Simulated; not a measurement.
System: AlN, space group F-43m (No. 216).

Input of the run:
```
crystal:
  lattice:
    - [0.0, 2.1650432532, 2.1650432532]
    - [2.1650432532, 0.0, 2.1650432532]
    - [2.1650432532, 2.1650432532, 0.0]
  atoms:
    - { symbol: Al, position: [0.0, 0.0, 0.0] }
    - { symbol: "N", position: [0.75, 0.75, 0.75] }
basis:
  ecutwfc: 420
kpoints:
  mp_grid: { grid: [10, 10, 10] }
hamiltonian:
  xc: pbesol
scf:
  occupations: { method: fixed }
output:
  forces: true
  stress: true
  eigenvalues: true
  polarization: {}
elastic:
  mode: relaxed_ion
  stencil: two_point
```

Run as:
```bash
dft run input.yaml --threads 1 --pin off --max-ram 3072MiB --backend cpu --events-out ev --progress --plain --runs-dir out
```

How it was computed, with an electronic-structure code: proper piezoelectric stress tensor of an insulator from Berry phases at small strains, Voigt columns xx yy zz yz xz xy, Cartesian axes of the cell vectors; plane waves with PAW datasets, Γ-centred k mesh. Level: PBEsol, no spin polarisation.

- wave cutoff: 420 eV
- k mesh: 10×10×10
- occupations: fixed
- pressure: 7 GPa
- ions: relaxed
- strain amplitude: 0.002

Describe the result: the piezoelectric tensor e in Voigt notation.

The largest components, equal in size at 0.745 C/m², are e14, e25 and e36. Three components exceed 1 % of the largest: e14 = −0.745, e25 = −0.745, e36 = −0.745 C/m².

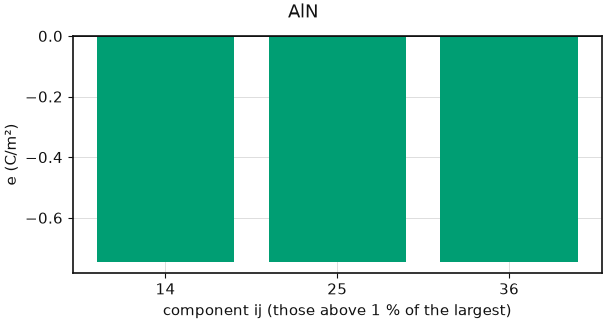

Timing: the PBEsol elastic-constant run behind this (2 atoms in its input) took 13 s of wall time on one thread of AMD EPYC 9R45 (Zen 5), with a peak memory of 0.4 GiB. The host was shared, so the time is rough. The program was a development build.
